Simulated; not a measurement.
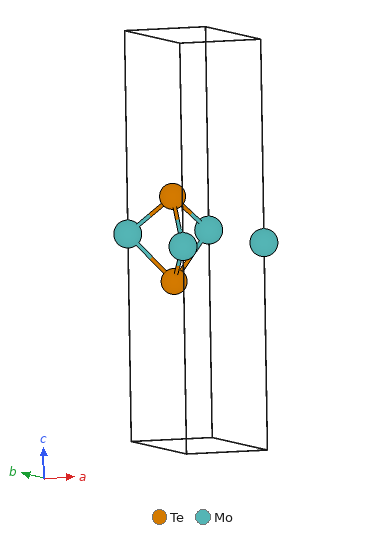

Ball-and-stick drawing of the structure, looking from the side at a slight tilt. Lines trace the edges of the simulation cell.

Te2Mo, a = 3.57 Å, b = 3.53 Å, c = 17.95 Å, α = 88.38°, β = 90.58°, γ = 118.92°.

Level of theory and settings: unnamed code, DFT r2SCAN, scalar-relativistic, plane waves, PAW, a 500 eV plane-wave basis, k-grid 12×12×2, Gaussian smearing of 0.05 eV, no spin polarisation.

> What does the calculation say: metal or gapped?

A semiconductor at this level, with a gap of 1.18 eV on the k-mesh (the true edges may lie between mesh points, so the gap can be somewhat smaller).

The structure was taken from a structure listed in the Materials Project. The cell was then strained or its atoms displaced on purpose. A calculation with the program used it as input.

At this level of theory the run's own cell isn't at rest (force components up to 1.7 eV/Å), so its distances can differ from those at equilibrium, the more so the softer the solid.

The r2SCAN single point behind this (3 atoms in its input) needed 55 s on 2 threads of Arm Neoverse V2, with a peak memory of 1.2 GiB. The command was `dft run input.yaml --threads 2 --pin off --max-ram 5120MiB --backend cpu --events-out ev --progress --plain --runs-dir out`. The host was shared, and the program was a development build.
